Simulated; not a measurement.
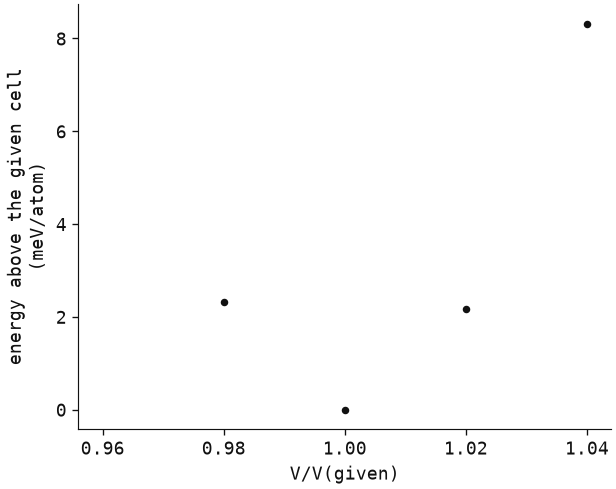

The plot gives the computed energy above the given cell against V/V(given) for InP, space group F-43m (No. 216).

Cell as given: a = 4.163 Å, b = 4.163 Å, c = 4.163 Å, α = 60.00°, β = 60.00°, γ = 60.00°; 2 atoms.

Method: plane-wave density functional theory, PAW datasets, Gaussian smearing 0.05 eV: equation of state, the given zero-pressure cell scaled in volume with shape and atoms relaxed (as far as symmetry leaves them free). Level: r2SCAN with D4, no spin polarisation. The state reached is without moments.

exact exchange fraction 0; fraction rule fixed; exchange screening 0 1/Å; wave cutoff 500 eV; k mesh 8×8×8.

V(given) is 25.51 Å³/atom.

The point at V/V(given) 0.96 is left out of the plot. What does the calculation give there?

```
V/V(given)  energy above the given cell (meV/atom)
      0.96                                    9.65
```

Keep in mind: no spin-orbit coupling, which matters for these elements.

Timing: 5 of the runs behind this (inputs of 2 atoms) needed 1.6 to 1.9 s of wall time each (median 1.6 s), on 4 threads of Arm Neoverse V1. The hosts were shared with other jobs. The program was a development build.
